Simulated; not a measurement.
## Al₈CuAs₈: nudged elastic band (part 1 of 3)

The run: nudged elastic band of Al₈CuAs₈ (defect cell, 17 atoms in the cell). Method and program: DFT PBEsol, scalar-relativistic, plane waves, PAW, no spin polarisation.

The structure derives from a Materials Project entry. It belongs to a series of runs on one base structure; here: climbing-image band for the jump of Cu by 1.08 A. Figures and captions count atoms from 1; the log counts them from 0 in places.

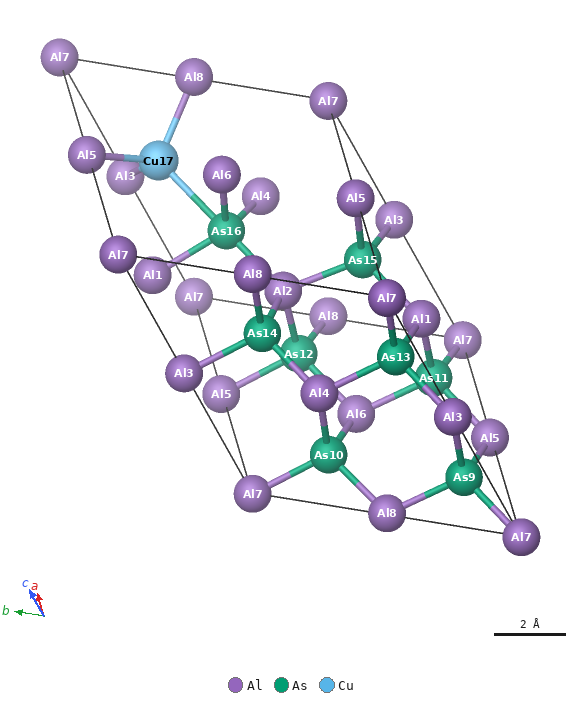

**Figure 1.** The structure as given in the input (ball-and-stick view of the cell of the calculation, seen at an oblique angle; atoms are numbered from 1 in the order of the input). Near neighbours in the crystal (not all of them lie inside the picture): Al has 4 As at 2.44 to 2.46 Å; Al has 4 As at 2.44 to 2.52 Å and 1 Cu at 2.56 Å; As has 4 Al at 2.44 to 2.45 Å; As has 4 Al at 2.44 to 2.52 Å and 1 Cu at 2.42 to 2.88 Å; Cu has 3 Al at 2.56 Å and 4 As at 2.42 to 2.88 Å.

### Summary

```tsv
quantity	value
outcome	converged
highest image above the start	0.021 eV
highest image above the end	0.021 eV
electrons treated	163
hardware	4 threads of Intel Xeon (Sapphire Rapids), 16 GiB of memory available, shared host
wall time	2.5 min (CPU time 6.9 min)
peak memory	2.3 GiB
```

### Remarks

The order of the saddle point was not checked.

### The input
```yaml
crystal:
  lattice:
    - [0.0, 5.675801601, -5.675801601]
    - [5.675801601, 5.675801601, 0.0]
    - [5.675801601, 0.0, -5.675801601]
  atoms:
    - { symbol: Al, position: [0.497644317, 0.012084585, 0.4976586985] }
    - { symbol: Al, position: [0.5120432589, 0.5160402612, 0.511936438] }
    - { symbol: Al, position: [0.0045332394, 0.0038722777, 0.4950692855] }
    - { symbol: Al, position: [0.0113598272, 0.4974091843, 0.498069253] }
    - { symbol: Al, position: [0.4950477936, 0.0038485362, 0.0045346365] }
    - { symbol: Al, position: [0.498073408, 0.4974260303, 0.0113279411] }
    - { symbol: Al, position: [-0.0019070696, -0.0012063201, -0.0019270028] }
    - { symbol: Al, position: [0.0035813766, 0.4945741738, 0.0036019948] }
    - { symbol: As, position: [0.1230501795, 0.1224530173, 0.123074469] }
    - { symbol: As, position: [0.1248166966, 0.6249766708, 0.1248122876] }
    - { symbol: As, position: [0.6251833034, 0.1250233292, 0.1251916797] }
    - { symbol: As, position: [0.6202946585, 0.6204325739, 0.140151489] }
    - { symbol: As, position: [0.1252008583, 0.1250296625, 0.6251877124] }
    - { symbol: As, position: [0.1402088151, 0.6204290144, 0.6202890923] }
    - { symbol: As, position: [0.6201522092, 0.1424197085, 0.6201544039] }
    - { symbol: As, position: [0.637086966, 0.6377070938, 0.6370578514] }
    - { symbol: Cu, position: [0.7832072051, 0.7847800075, 0.7831914639] }
basis:
  ecutwfc: 420
  xc_grid: 2
kpoints:
  mp_grid: { grid: [2, 2, 2], shift: [0.0, 0.0, 0.0] }
hamiltonian:
  xc: pbesol
scf:
  occupations: { method: gaussian, width: 0.02 }
output:
  forces: true
neb:
  images: 5
  f_tol: 0.05
  max_iterations: 70
  order_check: false
  final_atoms:
    - { symbol: Al, position: [0.4950692855, 0.0045332394, 0.4965251974] }
    - { symbol: Al, position: [0.511936438, 0.5120432589, 0.4599800418] }
    - { symbol: Al, position: [0.0036019948, 0.0035813766, 0.4982424548] }
    - { symbol: Al, position: [0.0045346365, 0.4950477936, 0.4965690337] }
    - { symbol: Al, position: [0.498069253, 0.0113598272, -0.0068382645] }
    - { symbol: Al, position: [0.4976586985, 0.497644317, -0.0073876004] }
    - { symbol: Al, position: [-0.0019270028, -0.0019070696, 0.0050403925] }
    - { symbol: Al, position: [0.0113279411, 0.498073408, -0.0068273794] }
    - { symbol: As, position: [0.1248122876, 0.1248166966, 0.1253943449] }
    - { symbol: As, position: [0.1251916797, 0.6251833034, 0.1246016878] }
    - { symbol: As, position: [0.6251877124, 0.1252008583, 0.1245817667] }
    - { symbol: As, position: [0.6370578514, 0.637086966, 0.0881480887] }
    - { symbol: As, position: [0.123074469, 0.1230501795, 0.6314223342] }
    - { symbol: As, position: [0.140151489, 0.6202946585, 0.6191212785] }
    - { symbol: As, position: [0.6202890923, 0.1402088151, 0.6190730782] }
    - { symbol: As, position: [0.6201544039, 0.6201522092, 0.6172736783] }
    - { symbol: Cu, position: [0.7831914639, 0.7832072051, 0.6488213235] }
```

Command:
```bash
dft run input.yaml --threads 4 --pin off --max-ram 8192MiB --backend cpu --events-out ev --progress --plain --runs-dir out
```

### The program's output
```
Warning: neb: disabling space-group detection — the band's intermediate images generally break the endpoint symmetry, so no spatial operation reduces the k-mesh or symmetrises the density, except that a semilocal band can use its path's symmetry ahead of convergence; time reversal is kept, so that k and −k are solved as one point where they differ and the mesh holds both, and exact exchange and, on two spinor components, a DFT+U term hold to it where the run has them: on two components no moment then forms, and a state that bears one, which a typed moment (crystal.atoms[].spin; refused beside efield: under a hybrid functional) reaches, can lie lower, under hf by electronvolts; crystal.symmetry.detect: false (a key that needs symmetry detection or time reversal refuses this as the deck is read) with time_reversal: false beside it drops time reversal too
Engine: dft, x86_64-unknown-linux-gnu
Pseudopotentials: kind: paw
Pseudopotential: Al, paw, valence charge 3, recommended cutoff 420 eV (normal), Al.paw
Pseudopotential: As, paw, valence charge 15, recommended cutoff 420 eV (normal), As.paw
Pseudopotential: Cu, paw, valence charge 19, recommended cutoff 420 eV (normal), Cu.paw
Functional definition: PBEsol
  exchange = pbesol_x
  correlation = pbesol_c
parallel-image band execution: 4 concurrent image workers
NEB image 0
Crystal: 17 atoms, lattice volume = 365.689 Å³
Basis set: ecut = 420 eV, 7119 PW (Γ), exchange–correlation on 108×108×108 points (8 copies of the dense FFT grid, shifted against one another)
Bands: 99, of which v1, the nominal top of the filled ones, is band 82 counted from 1 (81 counted from 0)
Symmetry: 1 space group operations
k-points: 8
Non-local potential: Al, projectors of the file, l = 0: 2, l = 1: 2, l = 2: 1
Non-local potential: As, projectors of the file, l = 0: 2, l = 1: 2, l = 2: 3, l = 3: 1
Non-local potential: Cu, projectors of the file, l = 0: 3, l = 1: 2, l = 2: 3, l = 3: 1
PAW form: soft (Blöchl's): semilocal exchange-correlation on the pseudo side does not see the compensation charge
PAW frozen core: Al, regenerated for the run's functional, and the local potential with it (the file was generated under x = pbe(κ = 0.804, μ = 0.2195149727645171), c = pbe(β = 0.06672455060314922))
PAW frozen core: As, regenerated for the run's functional, and the local potential with it (the file was generated under x = pbe(κ = 0.804, μ = 0.2195149727645171), c = pbe(β = 0.06672455060314922))
PAW frozen core: Cu, regenerated for the run's functional, and the local potential with it (the file was generated under x = pbe(κ = 0.804, μ = 0.2195149727645171), c = pbe(β = 0.06672455060314922))
PAW one-centre angular grid: Al, 110 points (default); XC on 64 Gauss nodes
PAW one-centre angular grid: As, 590 points (default); XC on 64 Gauss nodes
PAW one-centre angular grid: Cu, 590 points (default); XC on 64 Gauss nodes
Initial density: superposition of atomic densities (neutral atoms: chi_scale 0, normalization atom), corrected by the library's trained network
Initial wavefunctions: pseudopotential atomic-orbital guess
Functional: x = pbesol(κ = 0.804, μ = 0.12345679012345678), c = pbesol(β = 0.046)
SCF iter   1: F=—  HF=-49293.811915 eV  |F-HF|=—  |Δ(HF+E_count)|=         —  Δρ=3.67e-3  dr2=1.27e-1  ethr=1.77e-3  ⟨swp⟩=7.2  Hψ=3176  notcnv=0  defer=6
preconditioner: auto → Resta (q_TF=auto, 2.385 Å⁻¹)  ε∞=5.2  [insulator: Δε(μ)=0.039 eV  Ē_g=8.238 eV  σ=0.020 eV  W_gap=0.83  n_scr=64 (ndim 8)  ℏωp=16.8 eV  f_vac=0.009  D(μ)=5.58/eV (n_scr^D=26)  ε∞_Penn≈5.2]
SCF iter   2: F=—  HF=-49293.785435 eV  |F-HF|=—  |Δ(HF+E_count)|=   2.65e-2  Δρ=1.81e-3  dr2=3.50e-2  ethr=7.76e-5  ⟨swp⟩=2.4  Hψ=1121  notcnv=0  defer=77
SCF iter   3: F=—  HF=-49293.781033 eV  |F-HF|=—  |Δ(HF+E_count)|=   4.40e-3  Δρ=1.47e-3  dr2=1.38e-2  ethr=2.15e-5  ⟨swp⟩=2.4  Hψ=986  notcnv=0  defer=77
SCF iter   4: F=—  HF=-49293.779364 eV  |F-HF|=—  |Δ(HF+E_count)|=   1.67e-3  Δρ=4.99e-4  dr2=1.68e-3  ethr=8.46e-6  ⟨swp⟩=2.0  Hψ=953  notcnv=0  defer=77
SCF iter   5: F=—  HF=-49293.779434 eV  |F-HF|=—  |Δ(HF+E_count)|=   7.03e-5  Δρ=2.57e-4  dr2=2.49e-4  ethr=1.03e-6  ⟨swp⟩=2.0  Hψ=954  notcnv=0  defer=77
SCF iter   6: F=—  HF=-49293.779413 eV  |F-HF|=—  |Δ(HF+E_count)|=   2.11e-5  Δρ=1.34e-4  dr2=8.84e-5  ethr=1.53e-7  ⟨swp⟩=2.0  Hψ=1368  notcnv=0  defer=77
SCF iter   7: F=—  HF=-49293.779322 eV  |F-HF|=—  |Δ(HF+E_count)|=   9.07e-5  Δρ=3.15e-5  dr2=4.71e-6  ethr=5.43e-8  ⟨swp⟩=2.0  Hψ=882  notcnv=0  defer=77
SCF iter   8: F=—  HF=-49293.779326 eV  |F-HF|=—  |Δ(HF+E_count)|=   3.36e-6  Δρ=1.41e-5  dr2=1.69e-6  ethr=2.89e-9  ⟨swp⟩=2.0  Hψ=1315  notcnv=0  defer=77
SCF iter   9: F=-49293.779326 eV  HF=-49293.779326 eV  |F-HF|=2.50e-8  |Δ(HF+E_count)|=   1.13e-7  Δρ=2.93e-6  dr2=4.39e-8  ethr=6.13e-11  ⟨swp⟩=3.0  Hψ=2840  notcnv=0
SCF 1 converged in 9 iterations: F = -49293.779326 eV  dr2 = 4.39e-8
  greatest PAW one-centre occupation: 1.000 electrons in one spin orbital (limit 2), on the Cu atom at site 16 (counted from 0), in its partial waves of l = 0
NSCF: frozen V_eff on 8 k-points
NEB image 6
SCF iter   1: F=—  HF=-49293.811989 eV  |F-HF|=—  |Δ(HF+E_count)|=         —  Δρ=3.67e-3  dr2=1.26e-1  ethr=1.77e-3  ⟨swp⟩=7.2  Hψ=3200  notcnv=0  defer=2
preconditioner: auto → Resta (q_TF=auto, 2.385 Å⁻¹)  ε∞=5.2  [insulator: Δε(μ)=0.039 eV  Ē_g=8.238 eV  σ=0.020 eV  W_gap=0.83  n_scr=64 (ndim 8)  ℏωp=16.8 eV  f_vac=0.009  D(μ)=5.57/eV (n_scr^D=26)  ε∞_Penn≈5.2]
SCF iter   2: F=—  HF=-49293.785460 eV  |F-HF|=—  |Δ(HF+E_count)|=   2.65e-2  Δρ=1.82e-3  dr2=3.52e-2  ethr=7.75e-5  ⟨swp⟩=2.4  Hψ=1125  notcnv=0  defer=77
SCF iter   3: F=—  HF=-49293.781070 eV  |F-HF|=—  |Δ(HF+E_count)|=   4.39e-3  Δρ=1.48e-3  dr2=1.40e-2  ethr=2.16e-5  ⟨swp⟩=2.4  Hψ=986  notcnv=0  defer=77
SCF iter   4: F=—  HF=-49293.779360 eV  |F-HF|=—  |Δ(HF+E_count)|=   1.71e-3  Δρ=5.00e-4  dr2=1.70e-3  ethr=8.60e-6  ⟨swp⟩=2.0  Hψ=953  notcnv=0  defer=77
SCF iter   5: F=—  HF=-49293.779434 eV  |F-HF|=—  |Δ(HF+E_count)|=   7.31e-5  Δρ=2.63e-4  dr2=2.63e-4  ethr=1.04e-6  ⟨swp⟩=2.0  Hψ=958  notcnv=0  defer=77
SCF iter   6: F=—  HF=-49293.779415 eV  |F-HF|=—  |Δ(HF+E_count)|=   1.85e-5  Δρ=1.36e-4  dr2=9.24e-5  ethr=1.61e-7  ⟨swp⟩=2.0  Hψ=1393  notcnv=0  defer=77
SCF iter   7: F=—  HF=-49293.779322 eV  |F-HF|=—  |Δ(HF+E_count)|=   9.29e-5  Δρ=3.36e-5  dr2=5.54e-6  ethr=5.67e-8  ⟨swp⟩=2.0  Hψ=857  notcnv=0  defer=77
SCF iter   8: F=—  HF=-49293.779326 eV  |F-HF|=—  |Δ(HF+E_count)|=   3.40e-6  Δρ=1.40e-5  dr2=1.60e-6  ethr=3.40e-9  ⟨swp⟩=2.0  Hψ=1310  notcnv=0  defer=77
SCF iter   9: F=-49293.779326 eV  HF=-49293.779326 eV  |F-HF|=2.62e-8  |Δ(HF+E_count)|=   9.76e-8  Δρ=2.92e-6  dr2=4.24e-8  ethr=6.13e-11  ⟨swp⟩=3.0  Hψ=2842  notcnv=0
SCF 2 converged in 9 iterations: F = -49293.779326 eV  dr2 = 4.24e-8
[... from here on the iterations of each SCF are left out, up to the last one ...]
NSCF: frozen V_eff on 8 k-points
NEB end point (image 0): max|allowed force component| = 1.603e-2 eV/Å (the criterion of neb.relax_end_points is 1.000e-2)
NEB end point (image 6): max|allowed force component| = 1.604e-2 eV/Å (the criterion of neb.relax_end_points is 1.000e-2)
NEB image 1
preconditioner: auto → Resta (q_TF=auto, 2.385 Å⁻¹)  ε∞=5.2  [insulator: Δε(μ)=0.029 eV  Ē_g=8.237 eV  σ=0.020 eV  W_gap=0.70  n_scr=64 (ndim 8)  ℏωp=16.8 eV  f_vac=0.009  D(μ)=9.07/eV (n_scr^D=58)  ε∞_Penn≈5.2]
preconditioner: auto → Kerker (q_TF=auto, 2.385 Å⁻¹)  [metal: Δε(μ)=0.019 eV  Ē_g=8.242 eV  σ=0.020 eV  W_gap=0.49  n_scr=64 (ndim 8)  ℏωp=16.8 eV  f_vac=0.008  D(μ)=12.06/eV (n_scr^D=88)]
SCF 3 converged in 11 iterations: F = -49293.761494 eV  dr2 = 7.31e-8
NEB image 2
preconditioner: auto → Kerker (q_TF=auto, 2.385 Å⁻¹)  [metal: Δε(μ)=0.006 eV  Ē_g=8.236 eV  σ=0.020 eV  W_gap=0.16  n_scr=64 (ndim 8)  ℏωp=16.8 eV  f_vac=0.009  D(μ)=13.88/eV (n_scr^D=112)]
SCF 4 converged in 11 iterations: F = -49293.733165 eV  dr2 = 4.81e-8
NEB image 3
preconditioner: auto → Resta (q_TF=auto, 2.385 Å⁻¹)  ε∞=5.2  [insulator: Δε(μ)=0.028 eV  Ē_g=8.236 eV  σ=0.020 eV  W_gap=0.67  n_scr=64 (ndim 8)  ℏωp=16.8 eV  f_vac=0.009  D(μ)=9.79/eV (n_scr^D=58)  ε∞_Penn≈5.2]
SCF 5 converged in 9 iterations: F = -49293.720371 eV  dr2 = 8.68e-8
NEB image 4
preconditioner: auto → Kerker (q_TF=auto, 2.385 Å⁻¹)  [metal: Δε(μ)=0.004 eV  Ē_g=8.236 eV  σ=0.020 eV  W_gap=0.10  n_scr=64 (ndim 8)  ℏωp=16.8 eV  f_vac=0.009  D(μ)=13.99/eV (n_scr^D=112)]
SCF 6 converged in 11 iterations: F = -49293.733308 eV  dr2 = 4.76e-8
NEB image 5
preconditioner: auto → Resta (q_TF=auto, 2.385 Å⁻¹)  ε∞=5.2  [insulator: Δε(μ)=0.041 eV  Ē_g=8.237 eV  σ=0.020 eV  W_gap=0.85  n_scr=64 (ndim 8)  ℏωp=16.8 eV  f_vac=0.009  D(μ)=6.32/eV (n_scr^D=26)  ε∞_Penn≈5.2]
preconditioner: auto → Kerker (q_TF=auto, 2.385 Å⁻¹)  [metal: Δε(μ)=0.018 eV  Ē_g=8.242 eV  σ=0.020 eV  W_gap=0.47  n_scr=64 (ndim 8)  ℏωp=16.8 eV  f_vac=0.008  D(μ)=11.71/eV (n_scr^D=64)]
SCF 7 converged in 11 iterations: F = -49293.761874 eV  dr2 = 7.15e-8
NEB iter   1: max|band force component| = 4.788e-1 eV/Å  barrier→ = 0.0590 eV  barrier← = 0.0590 eV  CI = image 3  Δτ_max = 0.0239 Å  (71 SCF iters)
NEB image 1
Initial density: handed on by an earlier stage of this run
Initial wavefunctions: those handed on with the density
preconditioner: auto → Resta (q_TF=auto, 2.385 Å⁻¹)  ε∞=5.2  [insulator: Δε(μ)=0.021 eV  Ē_g=8.238 eV  σ=0.020 eV  W_gap=0.54  n_scr=64 (ndim 8)  ℏωp=16.8 eV  f_vac=0.004  D(μ)=12.63/eV (n_scr^D=112)  ε∞_Penn≈5.2]
preconditioner: auto → Kerker (q_TF=auto, 2.385 Å⁻¹)  [metal: Δε(μ)=0.016 eV  Ē_g=8.237 eV  σ=0.020 eV  W_gap=0.42  n_scr=64 (ndim 8)  ℏωp=16.8 eV  f_vac=0.004  D(μ)=14.20/eV (n_scr^D=112)]
SCF 8 converged in 8 iterations: F = -49293.767534 eV  dr2 = 2.79e-8
NEB image 2
preconditioner: auto → Resta (q_TF=auto, 2.385 Å⁻¹)  ε∞=5.2  [insulator: Δε(μ)=0.054 eV  Ē_g=8.237 eV  σ=0.020 eV  W_gap=0.94  n_scr=64 (ndim 8)  ℏωp=16.8 eV  f_vac=0.004  D(μ)=2.31/eV (n_scr^D=8)  ε∞_Penn≈5.2]
SCF 9 converged in 8 iterations: F = -49293.748694 eV  dr2 = 3.43e-8
```
